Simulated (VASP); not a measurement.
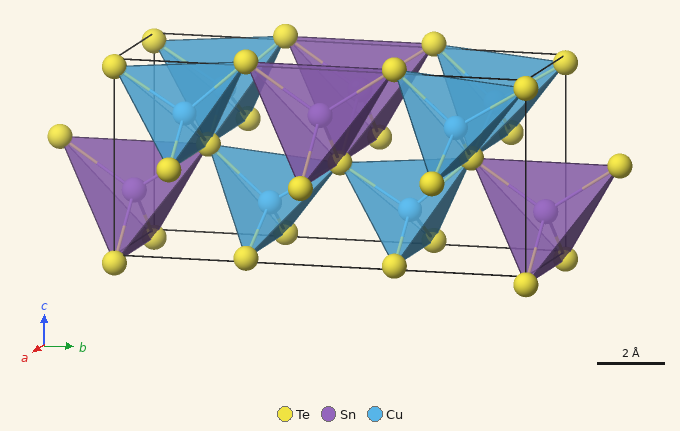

The input geometry (polyhedral view of the cell 2 times as large as that of the calculation, set on its symmetry axes, seen slightly off an axis; polyhedra are completed across the faces of the cell).

# Run report: Cu2SnTe3, single-point calculation at one volume of an equation of state

The run: single-point calculation at one volume of an equation of state of Cu2SnTe3 (Imm2, 6 atoms in the cell). Method and program: Kohn-Sham DFT of a periodic cell, PBE, VASP PAW PBE potentials, recommended, no spin polarisation (VASP 6.6.1).

The structure derives from a Materials Project entry. Its volume is 0.94 times that of the source entry. It belongs to a series of runs on one base structure; here: volume scaled by 0.94.

OSZICAR
```
N       E                     dE             d eps       ncg     rms          rms(c)
DAV:   1     0.471331146351E+03    0.47133E+03   -0.22533E+04  6844   0.168E+03
DAV:   2     0.410674524855E+02   -0.43026E+03   -0.41619E+03  6844   0.428E+02
DAV:   3    -0.195417272211E+02   -0.60609E+02   -0.59031E+02  8516   0.167E+02
DAV:   4    -0.227594914858E+02   -0.32178E+01   -0.31883E+01  8616   0.379E+01
DAV:   5    -0.229394823020E+02   -0.17999E+00   -0.17990E+00 10684   0.939E+00    0.138E+01
DAV:   6    -0.235674543465E+02   -0.62797E+00   -0.32301E+01  8860   0.105E+02    0.103E+01
DAV:   7    -0.214278222767E+02    0.21396E+01   -0.81623E+00  9120   0.666E+01    0.509E+00
DAV:   8    -0.215715220547E+02   -0.14370E+00   -0.25339E+00 10672   0.239E+01    0.358E+00
DAV:   9    -0.214588204307E+02    0.11270E+00   -0.10622E+00  9648   0.206E+01    0.102E+00
DAV:  10    -0.214559273157E+02    0.28931E-02   -0.92087E-02  9904   0.687E+00    0.539E-01
DAV:  11    -0.214555911080E+02    0.33621E-03   -0.10160E-02 10668   0.145E+00    0.188E-01
DAV:  12    -0.214556348622E+02   -0.43754E-04   -0.11796E-03  9892   0.262E-01    0.755E-02
DAV:  13    -0.214555871576E+02    0.47705E-04   -0.71870E-05 10404   0.138E-01    0.494E-02
DAV:  14    -0.214555532681E+02    0.33889E-04   -0.22024E-04 10296   0.317E-01    0.135E-02
DAV:  15    -0.214555619250E+02   -0.86569E-05   -0.48902E-05  9748   0.615E-02    0.139E-02
DAV:  16    -0.214555625789E+02   -0.65384E-06   -0.12446E-06  8664   0.751E-03    0.513E-03
DAV:  17    -0.214555623997E+02    0.17921E-06   -0.15667E-06  9220   0.240E-02    0.117E-03
DAV:  18    -0.214555625084E+02   -0.10878E-06   -0.26017E-07  6736   0.281E-03    0.583E-04
DAV:  19    -0.214555624555E+02    0.52965E-07   -0.29595E-08  4324   0.104E-03
   1 F= -.21455562E+02 E0= -.21453012E+02  d E =-.510107E-02
```

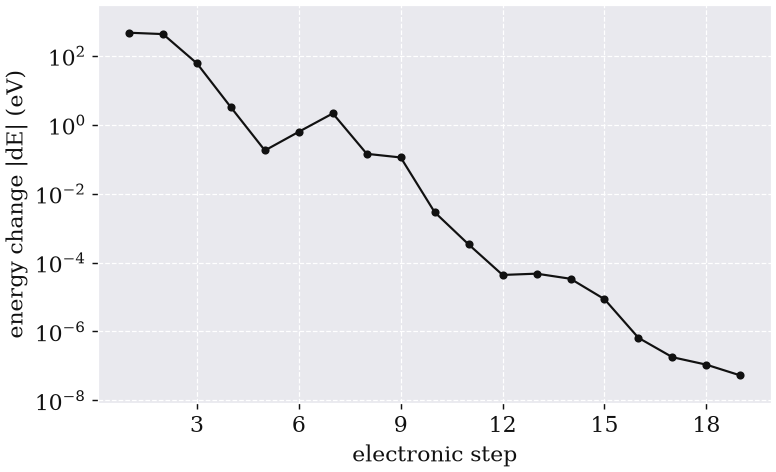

Convergence of the self-consistent field: energy change |dE| against the electronic step. It takes 19 electronic steps. The density is held fixed in the first few steps, and dE rises again when its update begins.

Parts of OUTCAR
```
SYSTEM = Cu2SnTe3
   PREC = Accurate
   ENCUT = 520
   EDIFF = 1E-7
   ISMEAR = -1
   LREAL = .FALSE.
   LASPH = .TRUE.
   NELM = 100
   ISIF = 2
   GGA = PE

 Found     95 irreducible k-points:

 Following reciprocal coordinates:
            Coordinates               Weight
  0.000000  0.000000  0.000000      1.000000
  0.125000  0.000000  0.000000      4.000000
  0.250000  0.000000  0.000000      4.000000
  0.375000  0.000000 -0.000000      4.000000
  0.500000  0.000000  0.000000      2.000000
  0.000000  0.125000 -0.000000      4.000000
   k-points           NKPTS =     95   k-points in BZ     NKDIM =     95   number of bands    NBANDS=     36
   number of dos      NEDOS =    301   number of ions     NIONS =      6
   total plane-waves  NPLWV = 175616
   dimension x,y,z NGX =    56 NGY =   56 NGZ =   56
   dimension x,y,z NGXF=   112 NGYF=  112 NGZF=  112
   ions per type =               3   1   2
   NGX,Y,Z   is equivalent  to a cutoff of  12.58, 12.58, 12.58 a.u.
   NGXF,Y,Z  is equivalent  to a cutoff of  25.16, 25.16, 25.16 a.u.
 SYSTEM =  Cu2SnTe3
   PREC   = accura    normal or accurate (medium, high low for compatibility)
   ISTART =      0    job   : 0-new  1-cont  2-samecut
   ICHARG =      2    charge: 1-file 2-atom 10-const
   ISPIN  =      1    spin polarized calculation?
   LNONCOLLINEAR =      F non collinear calculations
   LSORBIT =      F    spin-orbit coupling
   LASPH  =      T    aspherical Exc in radial PAW
   ENCUT  =  520.0 eV  38.22 Ry    6.18 a.u.  13.76 13.76 13.76*2*pi/ulx,y,z
   NELM   =    100;   NELMIN=  2; NELMDL= -5     # of ELM steps
   EDIFF  = 0.1E-06   stopping-criterion for ELM
   LREAL  =      F    real-space projection
   EDIFFG = 0.1E-05   stopping-criterion for IOM
   NSW    =      0    number of steps for IOM
   IBRION =     -1    ionic relax: 0-MD 1-quasi-New 2-CG
   NFREE  =      0    steps in history (QN), initial steepest desc. (CG)
   ISIF   =      2    stress and relaxation
   ISYM   =      2    0-nonsym 1-usesym 2-fastsym
   POTIM  = 0.5000    time-step for ionic-motion
   TEBEG  =    0.0;   TEEND  =   0.0 temperature during run
   PSTRESS=    0.0 pullay stress
   NELECT =      54.0000    total number of electrons
   NUPDOWN=      -1.0000    fix difference up-down
   EMIN   =  10.00;   EMAX   =-10.00  energy-range for DOS
   EFERMI =   0.00;   METHOD = LEGACY
   ISMEAR =    -1;   SIGMA  =   0.05  broadening in eV -4-tet -1-fermi 0-gaus
   EFERMI_NEDOS =   21; number of points for ismear=-14 and -15
   IALGO  =     38    algorithm
   IMIX   =      4    mixing-type and parameters
     AMIX     =   0.40;   BMIX     =  1.00
     AMIX_MAG =   1.60;   BMIX_MAG =  1.00
  volume/ion in A,a.u.               =      27.65       186.61
  Fermi-wavevector in a.u.,A,eV,Ry     =   1.126101  2.128022 17.253582  1.268103
  Thomas-Fermi vector in A             =   2.262781
   LORBIT       =      0    0 simple, 1 ext, 2 COOP (PROOUT), +10 PAW based schemes
   GGA     = PE    functional components
   LHFCALC =     F    Hartree Fock is set to
   AEXX    =    0.0000 exact exchange contribution
   IVDW    =     0    specifies the selected vdW correction
   LEPSILON=     F    determine dielectric tensor
   LRPA    =     F    only Hartree local field effects (RPA)
 non-spin polarized calculation
  energy-cutoff  :      520.00
  volume of cell :      165.92
 maximum number of plane-waves:      4491
   NGX = 27   NGY = 27   NGZ = 27

 number of electron      54.0000001 magnetization

 Free energy of the ion-electron system (eV)
  ---------------------------------------------------
  ext. energy  EPLUGINS =         0.00000000
  ---------------------------------------------------
  free energy    TOTEN  =       -21.45556246 eV

  energy without entropy =      -21.45046139  energy(sigma->0) =      -21.45301192

 E-fermi :   5.9603     XC(G=0):  -9.2982     alpha+bet :-10.5709

 val. band max:        5.9528515703   @ k =   0.5000  -0.2500   0.2500
 cond. band min:       6.0083717533   @ k =   0.2500  -0.2500   0.2500
 fundamental gap:      0.0555201829
 Fermi energy:         5.9602927422

 k-point     1 :       0.0000    0.0000    0.0000
  band No.  band energies     occupation
      1     -16.4035      2.00000
      2     -16.4013      2.00000
      3     -16.3791      2.00000
      4     -16.3522      2.00000
      5     -16.3483      2.00000
      6      -7.0885      2.00000
      7      -5.6943      2.00000
      8      -5.4098      2.00000
      9      -1.6233      2.00000
     10       0.7806      2.00000
     11       1.0780      2.00000
     12       1.3552      2.00000
     13       2.1734      2.00000
     14       2.2522      2.00000
     15       2.3134      2.00000
     16       2.3547      2.00000
     17       2.5366      2.00000
     18       3.1852      2.00000
     19       3.2762      2.00000
     20       3.2762      2.00000
     21       3.3962      2.00000
     22       3.5642      2.00000
     23       3.6044      2.00000
     24       4.4385      2.00000
     25       5.7053      1.98787
     26       5.9144      1.42904
     27       6.0578      0.24923
     28       6.0736      0.18777
     29       7.4041      0.00000
     30       8.2879      0.00000
     31       8.4221      0.00000
     32       9.1311      0.00000
     33       9.2463      0.00000
     34      10.4521      0.00000
     35      11.9448      0.00000
     36      12.0680      0.00000

 k-point     2 :       0.1250    0.0000    0.0000
  band No.  band energies     occupation
      1     -16.4035      2.00000
      2     -16.4013      2.00000
      3     -16.3791      2.00000
      4     -16.3522      2.00000
      5     -16.3483      2.00000
      6      -7.0394      2.00000
      7      -5.7439      2.00000
      8      -5.4457      2.00000
      9      -1.6308      2.00000
     10       0.5941      2.00000
     11       1.3449      2.00000
     12       1.5152      2.00000
     13       2.1650      2.00000
     14       2.2012      2.00000
     15       2.3087      2.00000
     16       2.3429      2.00000
     17       2.5741      2.00000
     18       3.1892      2.00000
     19       3.2373      2.00000
     20       3.2599      2.00000
     21       3.4619      2.00000
     22       3.5489      2.00000
     23       3.7113      2.00000
     24       4.5088      2.00000
     25       5.0736      2.00000
     26       5.7816      1.94540
     27       5.8873      1.62312
     28       6.4683      0.00008
     29       7.5043      0.00000
     30       8.4443      0.00000
     31       8.5699      0.00000
     32       9.0732      0.00000
     33       9.2967      0.00000
     34      10.3106      0.00000
     35      11.4338      0.00000
     36      11.7432      0.00000

 k-point     3 :       0.2500    0.0000    0.0000
  band No.  band energies     occupation
      1     -16.4035      2.00000
      2     -16.4014      2.00000
      3     -16.3792      2.00000
      4     -16.3521      2.00000
      5     -16.3483      2.00000
      6      -6.8993      2.00000
      7      -5.8587      2.00000
      8      -5.5644      2.00000
      9      -1.6238      2.00000
     10       0.4643      2.00000
     11       1.6957      2.00000
     12       1.8473      2.00000
     13       2.0597      2.00000
     14       2.1504      2.00000
     15       2.3077      2.00000
     16       2.3155      2.00000
     17       2.6627      2.00000
     18       3.1862      2.00000
     19       3.1985      2.00000
     20       3.2333      2.00000
     21       3.5248      2.00000
     22       3.6156      2.00000
     23       3.9694      2.00000
     24       4.4195      2.00000
     25       4.6730      2.00000
     26       5.4120      1.99997
     27       5.5144      1.99973
     28       6.6420      0.00000
     29       7.6740      0.00000
     30       8.6696      0.00000
     31       8.8124      0.00000
     32       8.8817      0.00000
     33       9.4376      0.00000
     34      10.3200      0.00000
     35      10.7578      0.00000
     36      11.4525      0.00000

 k-point     4 :       0.3750    0.0000   -0.0000
  band No.  band energies     occupation
      1     -16.4035      2.00000
      2     -16.4014      2.00000
      3     -16.3792      2.00000
      4     -16.3521      2.00000
      5     -16.3483      2.00000
      6      -6.6987      2.00000
      7      -6.0094      2.00000
      8      -5.7136      2.00000
      9      -1.5929      2.00000
     10       0.5100      2.00000
     11       1.6685      2.00000
     12       2.0073      2.00000
     13       2.1416      2.00000
     14       2.2471      2.00000
     15       2.2886      2.00000
     16       2.3018      2.00000
     17       2.7519      2.00000
     18       3.1504      2.00000
     19       3.2069      2.00000
     20       3.2318      2.00000
     21       3.5190      2.00000
     22       3.7234      2.00000
     23       3.8935      2.00000
     24       4.5957      2.00000
     25       4.8149      2.00000
     26       4.9966      2.00000
     27       5.2173      2.00000
     28       6.4250      0.00018
     29       7.7424      0.00000
     30       8.6188      0.00000
     31       8.7062      0.00000
     32       8.9786      0.00000
     33       9.6559      0.00000
     34      10.3465      0.00000
     35      10.6218      0.00000
     36      11.3765      0.00000

 k-point     5 :       0.5000    0.0000    0.0000
  band No.  band energies     occupation
      1     -16.4035      2.00000
      2     -16.4014      2.00000
      3     -16.3792      2.00000
      4     -16.3520      2.00000
      5     -16.3483      2.00000
      6      -6.5631      2.00000
      7      -6.1254      2.00000
      8      -5.7757      2.00000
      9      -1.5761      2.00000
     10       0.5972      2.00000
     11       1.4892      2.00000
     12       2.1253      2.00000
     13       2.1393      2.00000
     14       2.2774      2.00000
     15       2.2886      2.00000
     16       2.3697      2.00000
     17       2.7896      2.00000
     18       3.1436      2.00000
     19       3.2100      2.00000
     20       3.2468      2.00000
     21       3.5233      2.00000
     22       3.5519      2.00000
     23       4.0994      2.00000
     24       4.5564      2.00000
     25       4.8365      2.00000
     26       5.0975      2.00000
     27       5.1398      2.00000
     28       6.1230      0.07441
     29       7.7475      0.00000
     30       8.5449      0.00000
     31       8.6729      0.00000
     32       9.0215      0.00000
     33       9.8066      0.00000
     34      10.2849      0.00000
     35      10.6667      0.00000
     36      11.3905      0.00000

 k-point     6 :       0.0000    0.1250   -0.0000
  band No.  band energies     occupation
      1     -16.4051      2.00000
      2     -16.3993      2.00000
      3     -16.3790      2.00000
      4     -16.3520      2.00000
      5     -16.3488      2.00000
      6      -6.9637      2.00000
      7      -5.6964      2.00000
      8      -5.4226      2.00000
      9      -1.6684      2.00000
     10       0.6481      2.00000
     11       1.3427      2.00000
     12       1.4443      2.00000
     13       2.0430      2.00000
     14       2.1927      2.00000
     15       2.2912      2.00000
     16       2.3534      2.00000
     17       2.3930      2.00000
     18       3.1818      2.00000
     19       3.2207      2.00000
     20       3.2793      2.00000
     21       3.3306      2.00000
     22       3.5736      2.00000
     23       3.6442      2.00000
     24       4.2298      2.00000
     25       4.7628      2.00000
     26       5.7123      1.98607
     27       5.8311      1.85950
     28       6.4757      0.00007
     29       7.8839      0.00000
     30       8.3267      0.00000
     31       8.8134      0.00000
     32       9.6705      0.00000
     33       9.8502      0.00000
     34      10.2522      0.00000
     35      10.9035      0.00000
     36      11.1457      0.00000

 [... further k-points ...]

------------------------ aborting loop because EDIFF is reached ----------------------------------------

  FORCE on cell =-STRESS in cart. coord.  units (eV):
  Direction    XX          YY          ZZ          XY          YZ          ZX
  --------------------------------------------------------------------------------------
  -------------------------------------------------------------------------------------
  Total        3.8174576      3.9390401      3.8997214      0.0000000      0.0000000      0.0000000
  in kB       36.8636290     38.0377022     37.6580177      0.0000000      0.0000000      0.0000000
  external PRESSURE =      37.5197830 kB  Pullay stress =       0.0000000 kB

 VOLUME and BASIS-vectors are now :
 -----------------------------------------------------------------------------
  energy-cutoff  :      520.00
  volume of cell :      165.92
      direct lattice vectors                 reciprocal lattice vectors
    -2.159943288  6.413127888  2.994432123     0.000000000  0.077965076  0.166976568
     2.159943288 -6.413127888  2.994432123     0.231487559  0.000000000  0.166976568
     2.159943288  6.413127888 -2.994432123     0.231487559  0.077965076  0.000000000

 POSITION                                       TOTAL-FORCE (eV/Angst)
 -----------------------------------------------------------------------------------
      0.00000      0.00000      5.74600        -0.000000      0.000000     -0.078421
      0.00000      4.10068      0.11229        -0.000000     -0.089852      0.041841
      0.00000      8.72557      0.11229         0.000000      0.089852      0.041841
      2.15994      0.00000      1.59395         0.000000     -0.000000      0.001839
      0.00000      2.18441      4.42847         0.000000     -0.011985     -0.003550
      2.15994      4.22872      1.43404         0.000000      0.011985     -0.003550
 -----------------------------------------------------------------------------------
    total drift:                               -0.000003     -0.000007      0.000604

  FREE ENERGIE OF THE ION-ELECTRON SYSTEM (eV)
  ---------------------------------------------------
  free  energy   TOTEN  =       -21.4555624555 eV

  energy  without entropy=      -21.4504613901  energy(sigma->0) =      -21.45301192
```

CONTCAR
```
Cu2SnTe3
   1.00000000000000
    -2.1599432883000000    6.4131278877000000    2.9944321230000002
     2.1599432883000000   -6.4131278877000000    2.9944321230000002
     2.1599432883000000    6.4131278877000000   -2.9944321230000002
  Te              Sn              Cu
     3     1     2
Direct
     0.9594480000000019    0.9594480000000019    0.0000000000000000
     0.3384599999999978    0.0187499999999972    0.3197100000000006
     0.6990399999999966    0.0187499999999972    0.6802899999999994
     0.2661530000000027    0.7661530000000027    0.5000000000000000
     0.9097579999999965    0.7394504999999967    0.1703074999999998
     0.5691429999999968    0.7394504999999967    0.8296925000000002

  0.00000000E+00  0.00000000E+00  0.00000000E+00
  0.00000000E+00  0.00000000E+00  0.00000000E+00
  0.00000000E+00  0.00000000E+00  0.00000000E+00
  0.00000000E+00  0.00000000E+00  0.00000000E+00
  0.00000000E+00  0.00000000E+00  0.00000000E+00
  0.00000000E+00  0.00000000E+00  0.00000000E+00
```

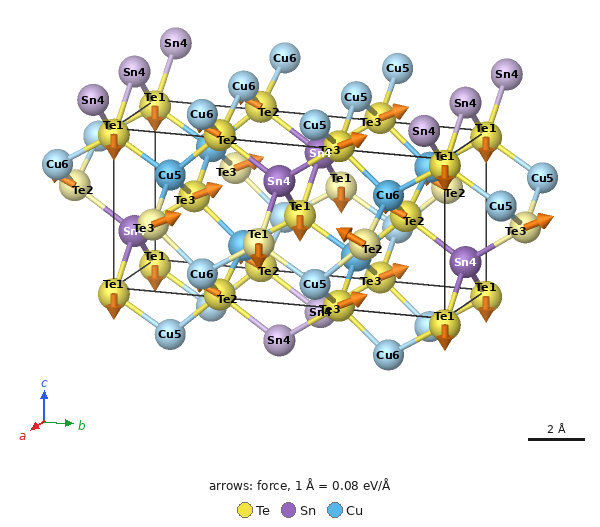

Forces on the atoms as orange arrows (ball-and-stick view of the cell 2 times as large as that of the calculation, set on its symmetry axes, seen slightly off an axis; neighbours outside the cell are drawn fainter; atoms are numbered from 1 in the order of the input); the smallest are left out. The largest act on Te2, Te3 (0.10 eV/Å); Te1 (0.08 eV/Å). The geometry is not a stationary point of this energy.

This output came from the following input.

INCAR
```
SYSTEM = Cu2SnTe3
PREC     = Accurate       ! precision mode
ENCUT    = 520            ! plane-wave cutoff, eV
EDIFF    = 1E-7           ! SCF threshold, eV
ISMEAR   = -1             ! smearing method
SIGMA    = 0.05           ! smearing width, eV
LREAL    = .FALSE.        ! projectors in reciprocal space
LASPH    = .TRUE.         ! aspherical terms in the spheres
NELM     = 100            ! most SCF steps
ALGO     = Normal         ! electronic algorithm
ISIF     = 2              ! what is computed and relaxed
LWAVE    = .FALSE.        ! write WAVECAR
LCHARG   = .FALSE.        ! write CHGCAR
GGA      = PE             ! functional
NBANDS   = 36             ! bands
```

KPOINTS
```
regular mesh
0
G
  8 8 8
  0 0 0
```

POSCAR
```
Cu2SnTe3
1.0
   -2.1599432883      6.4131278877      2.9944321230
    2.1599432883     -6.4131278877      2.9944321230
    2.1599432883      6.4131278877     -2.9944321230
Te Sn Cu
3 1 2
Direct
    0.9594480000      0.9594480000      0.0000000000
    0.3384600000      0.0187500000      0.3197100000
    0.6990400000      0.0187500000      0.6802900000
    0.2661530000      0.7661530000      0.5000000000
    0.9097580000      0.7394505000      0.1703075000
    0.5691430000      0.7394505000      0.8296925000
```

Launch command:
```bash
cat potpaw_PBE.64/Te/POTCAR potpaw_PBE.64/Sn_d/POTCAR potpaw_PBE.64/Cu/POTCAR > POTCAR
mpirun -np 1 vasp_std > vasp.out
```

Results in brief

```csv
quantity,value
outcome,converged
space group (tolerance 0.01 Å),Imm2 (44)
electrons treated,54
free energy,−21.4556 eV
Fermi energy,5.960 eV
gap on the k-point mesh,none (metallic)
pressure,3.75 GPa
largest force (length of the vector),0.099 eV/Å
hardware,"1 thread of Intel Xeon (Granite Rapids), 360 GiB of memory available, shared host"
wall time,22 min
peak memory,0.79 GiB
```
